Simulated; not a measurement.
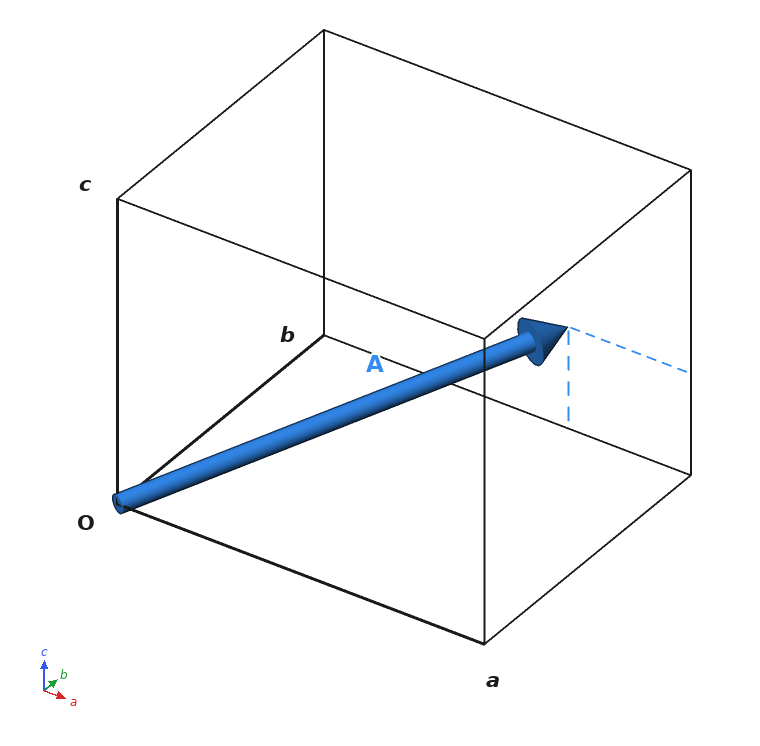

Crystal: ZrSiRu, coordinates from a relaxation at fixed volume with DFT r2SCAN, scalar-relativistic, plane waves, PAW. The arrow starts at a corner of the unit cell and ends on its surface; where a tip isn't a corner, dashed lines run from it parallel to the axes. Symmetry computed with spglib at a tolerance of 0.002 Å; standard conventional cell.

a = 6.613 Å, b = 6.613 Å, c = 3.658 Å, α = 90.00°, β = 90.00°, γ = 120.00°.

> Index the direction.

Arrow A runs from (0, 0, 0) to (2/3, 1, 1/3), so [2 3 1], in four indices [1 4 −5 3].

> How long is the vector ua + vb + wc?

17.875 Å.

Run time: a run of the r2SCAN fixed-volume relaxation behind this took 88 s (wall time) on 2 threads of Intel Xeon Platinum 8488C (Sapphire Rapids). Shared host; development build.
